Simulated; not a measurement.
System: FeCo3, space group Pm-3m (No. 221), 4 atoms in the cell.

```yaml
crystal:
  lattice:
    - [3.53709, 0.00000, 0.00000]
    - [0.00000, 3.53709, 0.00000]
    - [0.00000, 0.00000, 3.53709]
  atoms:
    - { symbol: Fe, position: [0.00000, 0.00000, 0.00000] }
    - { symbol: Co, position: [0.50000, 0.50000, 0.00000] }
    - { symbol: Co, position: [0.50000, 0.00000, 0.50000] }
    - { symbol: Co, position: [0.00000, 0.50000, 0.50000] }
```

Method: DFT r2SCAN, scalar-relativistic, plane waves, PAW, spin-polarised, 12×12×12 k mesh, 500 eV cutoff.

Predict the main features of the density of states.

It is a metal. The density of states at the Fermi level is about 2.4 per eV and cell (mean within 0.25 eV), or 0.6 per atom. By projected weight, the states within 0.3 eV of the Fermi level are Co (80 %) and Fe (20 %). At the Fermi level spin up gives about 0.55 and spin down about 1.8 states per eV, a polarisation (up − down)/(up + down) of about −0.5. The two spin channels differ: the cell has a net moment of 8.2 μB, with spin up in the majority.

The run may have settled in a state above the lowest, so this need not be the ground state.

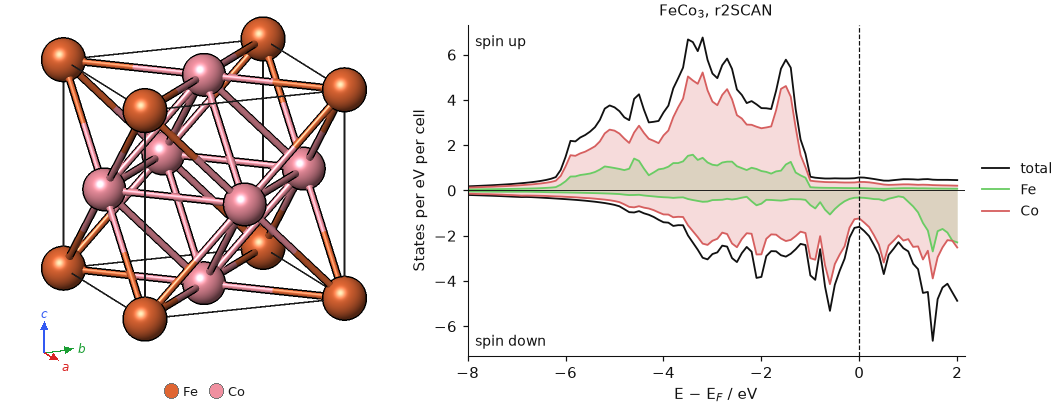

Density of states, beside the structure. Energies are counted from the Fermi level. The partial curves are projected on Löwdin-orthogonalised atomic shells. Spin-down states are drawn negative.

Timing: a run of the calculation behind this (4 atoms in its input, 2 SCF iterations) took 2.3 min of wall time on one thread of Intel Xeon Platinum 8259CL (Skylake/Cascade Lake), with a peak memory of 0.8 GiB. The command was `dft run input.yaml --threads 1 --pin off --max-ram 2560MiB --backend cpu --events-out ev --progress --plain --runs-dir out`. The host was shared, and the program was a development build.
